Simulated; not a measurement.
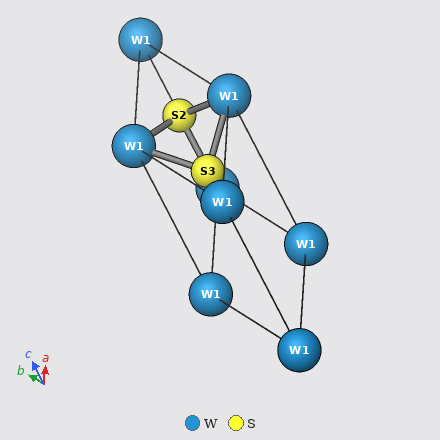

The system is WS2 (R3m, No. 160; 3 atoms in the cell); the picture shows the reference structure. The energy is mapped over the lattice constants a and c of the conventional cell. The first coordinate is: lattice constant a (and b); the second: lattice constant c. Nothing is relaxed (fractional coordinates fixed). Grid: 5 × 5 points. Points are written as (first, second). Energies are in meV/atom, from the lowest grid point. The band gap closes in part of the range. Theory: DFT PBEsol+D3(BJ), scalar-relativistic, plane waves, PAW. Settings: cutoff 420 eV, k-mesh 12×12×12, gaussian smearing 0.05 eV, no spin polarisation.

Its coordinates:

```
CELL_PARAMETERS angstrom
1.56029 0.90083 5.84263
-1.56029 0.90083 5.84263
0.00000 -1.80167 5.84263
ATOMIC_POSITIONS crystal
W 0.99936 0.99936 0.99936
S 0.75547 0.75547 0.75547
S 0.57647 0.57647 0.57647
```

The input of one point:

```yaml
crystal:
  lattice:
    - [1.5602910595, 0.9008344632, 5.8426271004]
    - [-1.5602910595, 0.9008344632, 5.8426271004]
    - [0.0, -1.8016689264, 5.8426271004]
  atoms:
    - { symbol: W, position: [0.9993605138, 0.9993605138, 0.9993605138] }
    - { symbol: S, position: [0.7554704513, 0.7554704513, 0.7554704513] }
    - { symbol: S, position: [0.5764690349, 0.5764690349, 0.5764690349] }
basis:
  ecutwfc: 420
kpoints:
  mp_grid: { grid: [12, 12, 12] }
hamiltonian:
  xc: pbesol
  pseudopotentials: { kind: paw, paw: { folder: soft_1 } }
  dispersion: d3bj
scf:
  occupations: { method: gaussian, width: 0.05 }
output:
  forces: true
  stress: true
  eigenvalues: true
  write_density: true
  write_potential: true
  elf: true
  volumetric_format: npy
```

Range: lattice constant a (and b) from 3.027 to 3.214 Å; lattice constant c from 15.00 to 20.05 Å.

Predict the map.

Answer. The lowest grid point is at (3.121 Å, 17.53 Å). No other kind of well shows on this grid. The highest grid point, (3.027 Å, 15.00 Å), lies 687 meV/atom above the lowest.

```csv
"lattice constant c ↓, lattice constant a (and b) →",3.027,3.074,3.121,3.167,3.214
20.05,263,276,307,352,411
18.79,75,71,85,117,163
17.53,42,10,0,9,36
16.27,222,151,105,82,79
15.00,687,561,464,394,348
```

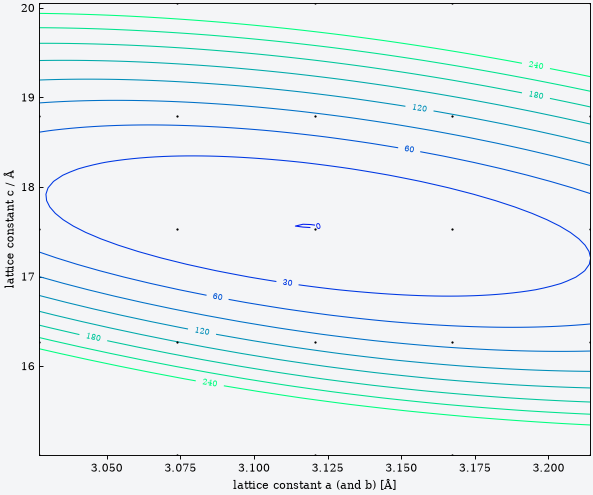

Drawn: contour lines labelled in meV/atom (none above 240), dots at the grid points. Between grid points the surface is interpolated.

Each point was launched as `dft run input.yaml --threads 1 --pin off --max-ram 2048MiB --backend cpu --events-out ev --progress --plain --runs-dir out`. Time for the 25 points that were run: 14 min on 1 thread of Arm Neoverse N1, with other jobs on the host.
